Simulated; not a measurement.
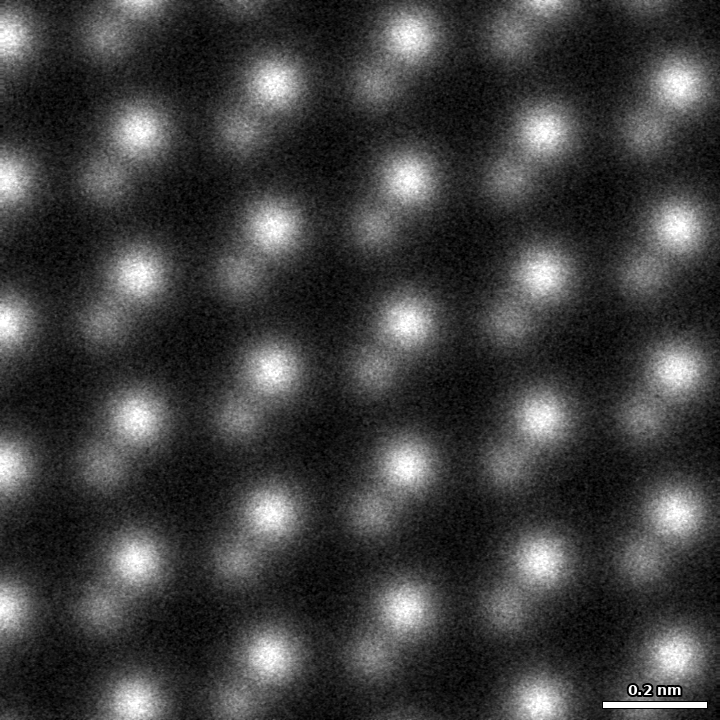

Integrated-DPC-like image of a crystal. Simulated as the projected potential of neutral atoms (B = 0.5 Å²) blurred by a 0.55 Å probe, the thin-sample limit of integrated differential phase contrast. The display is stretched by a gamma of 0.8; percentages refer to the linear signal. Shot noise and a slight drift were added.

Q: Measure the repeat of the pattern.

A: The pattern repeats on a centred rectangular net of 3.2 × 4.5 Å.

Q: What is the plane group of the image?

A: cm: mirror lines alternating with glide lines on a centred net, no rotation.

Q: How many columns does the smallest repeating cell hold, and how many levels of brightness?

A: 2 columns in the primitive cell of 7.3 Å², with 2 levels of brightness (about 100, 40 % of the brightest, counted from the darkest point).

The crystal is CoO (F-43m, No. 216) seen along [110]. Structure used: coordinates from a relaxation with DFT r2SCAN, scalar-relativistic, plane waves, PAW.

The r2SCAN cell relaxation behind this (2 atoms in its input) took 40 s of wall time on one thread of Arm Neoverse V2, with a peak memory of 0.46 GiB. The host was shared with other jobs. The program was a development build.
